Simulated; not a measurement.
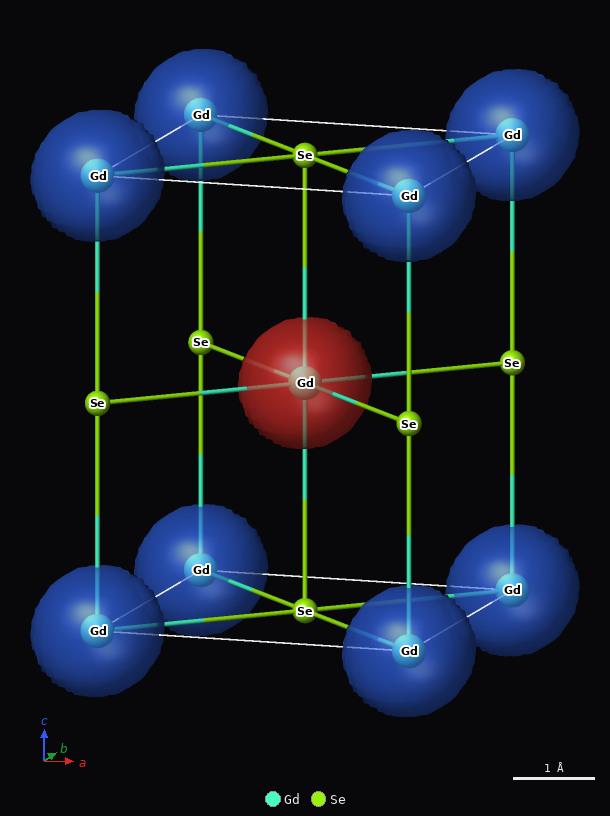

Figure. GdSe. Isosurfaces of the spin density at +0.4 (blue) and −0.4 e/Å³ (red), seen slightly off an axis. Sticks mark near contacts.

Space group Fm-3m; spin-polarised.

Theory: DFT, PBE, PAW with the program's default frozen-core files, scalar-relativistic.

In a PAW calculation such maps are meaningful between the atoms, not at the nuclei.

> Describe the spin distribution.

The spin density sits on Gd: +6.8 μB and −6.8 μB in one cell of 4 atoms: antiferromagnetic in this solution, which needn't be the ground state, with some nearest magnetic neighbours parallel and some opposed. The cell of the calculation (4 atoms) carries 0.0 μB of net spin moment.

Cost: the run behind this (4 atoms in its input) took 2.8 min (wall time) on 2 threads of Arm Neoverse V1, with a peak memory of 1.2 GiB. The host was shared, and the program was a development build.
